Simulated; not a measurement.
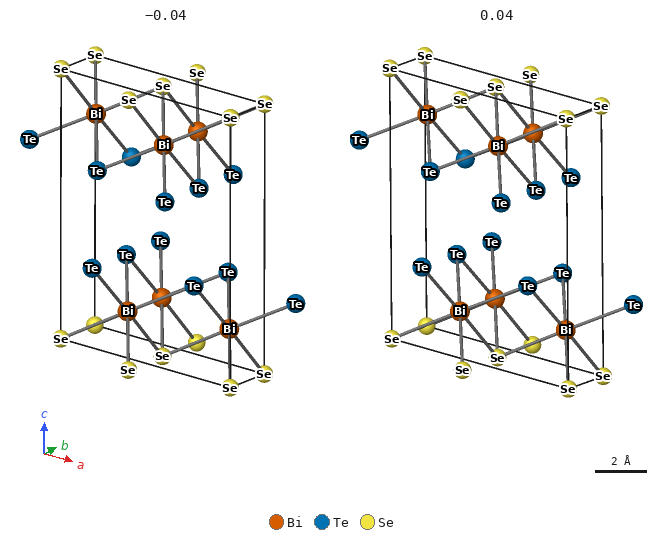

Crystalline Bi2Te2Se (set up in P-1), held at several strains, with the atoms relaxed (per unit of the tabulated number the cell is strained by 0.5 along [2 1 0], −0.5 roughly along b). The picture shows the first and the last member. A ball-and-stick model of the larger cell on standard axes (2 times the calculation's cell), seen slightly off an axis.

Computed with an electronic-structure code: PBEsol, built-in PAW. Settings: plane-wave cutoff 420 eV; k-point mesh 6 × 6 × 6; occupations fermi-dirac; smearing width 0.05 eV; no spin polarisation; atoms relaxed in a fixed cell; force threshold 0.01 eV/Å.

```csv
strain,energy (meV/atom)
−0.04,3.74
−0.02,0.94
−0.01,0.24
0,0.00
0.01,?
0.02,0.94
0.04,3.74
```

Q: Fill in the missing row.

A: A parabola through three neighbouring rows (−0.01, 0, 0.02) gives, with Lagrange weights, (−0.3333)(0.24) + (1.0000)(0.00) + (0.3333)(0.94) = 0.23 meV/atom. The calculation gives 0.24 meV/atom. The estimate is 0.01 meV/atom too low. From the first member to the last: Bi–Se 3.083 → 3.109 Å, Bi–Se 3.109 → 3.083 Å, Bi–Te 3.063 → 3.039 Å.

The whole series:

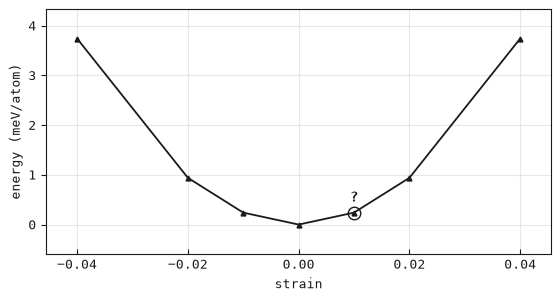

Each member starts from this one structure; whether another phase lies lower wasn't checked.

Timing: 7 timed runs behind this (PBEsol relaxation; inputs of 5 atoms) took 28 s to 1.9 min of wall time each (median 86 s), on 2 threads of Arm Neoverse V1. Launch command: `dft run input.yaml --threads 2 --pin off --max-ram 5632MiB --backend cpu --events-out ev --progress --plain --runs-dir out`. The hosts were shared with other jobs. The program was a development build.
